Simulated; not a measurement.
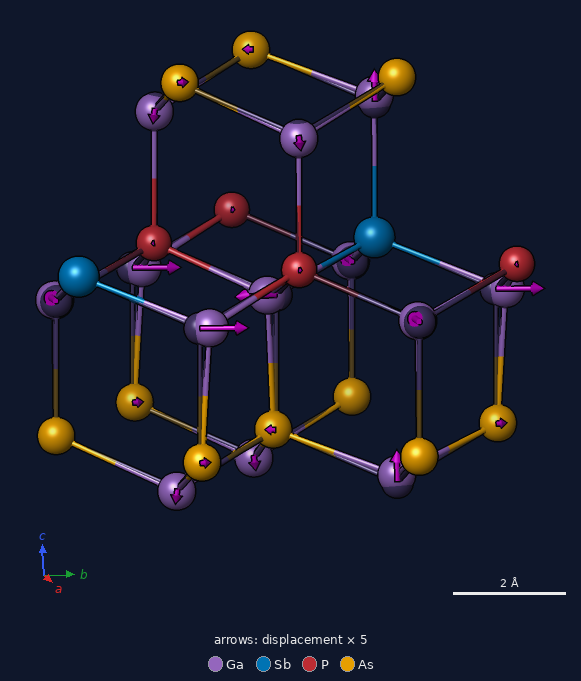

A relaxation of solid Ga6SbAs3P2 (set up in Cm). The starting structure is drawn faded, the final one solid; purple arrows show the displacements, magnified 5 times.

The picture is a ball-and-stick view of the atoms within 5.0 Å of the atom that moves most (axes of the conventional cell (2 times the calculation's cell)), seen slightly off an axis. Lengths and directions refer to the drawn axes.

Case: 1 of 3 P sites taken by Sb, cell and atoms relaxed.

Theory: DFT PBEsol, scalar-relativistic, plane waves, PAW. Set-up: plane-wave cutoff 420 eV; k-point mesh 6 × 6 × 6; occupations gaussian; smearing width 0.1 eV; no spin polarisation; cell and atoms relaxed; force threshold 0.015 eV/Å; at most 60 steps.

**Atoms of which element are displaced furthest, and by how much?**

Gallium: up to 0.19 Å, against 0.04 Å for arsenic.

**Describe the change and its energy.**

The largest moves relative to the cell, 0.19 Å, are those of Ga atoms. Largest moves by element: Ga 0.19 Å, As 0.04 Å, P 0.02 Å, Sb 0.01 Å. Cell: a 6.934 → 6.924 Å (−0.2 %), b 12.011 → 11.999 Å (−0.1 %), c 6.939 → 6.923 Å (−0.2 %). Volume −0.4 %. Near-neighbour distances that change, for instance: Ga–Sb 2.452 → 2.616 Å, Ga–Sb 2.451 → 2.579 Å, Ga–P 2.452 → 2.363 Å, Ga–P 2.451 → 2.387 Å. Bond angles that change, for instance: P–Ga–P 109.4° → 115.8°, Sb–Ga–As 109.5° → 104.2°, Sb–Ga–As 109.5° → 104.7°. The space group stays Cm (No. 8). After 3 accepted moves (4 points after the start) the energy has fallen by 50.6 meV per atom. Largest force component: 2 eV/Å at the start, 0.0093 eV/Å at the end. The pressure goes from 0.60 to 0.04 GPa. The SCF was repeated once at an unchanged geometry on a basis and grid sized afresh for the cell, which shifted the energy by less than 0.05 meV per atom at most. Cost: 14 min on 2 threads of Intel(R) Xeon(R) Processor @ 2.50GHz (Skylake/Cascade Lake), with other jobs on the host, peak memory 1.4 GiB.
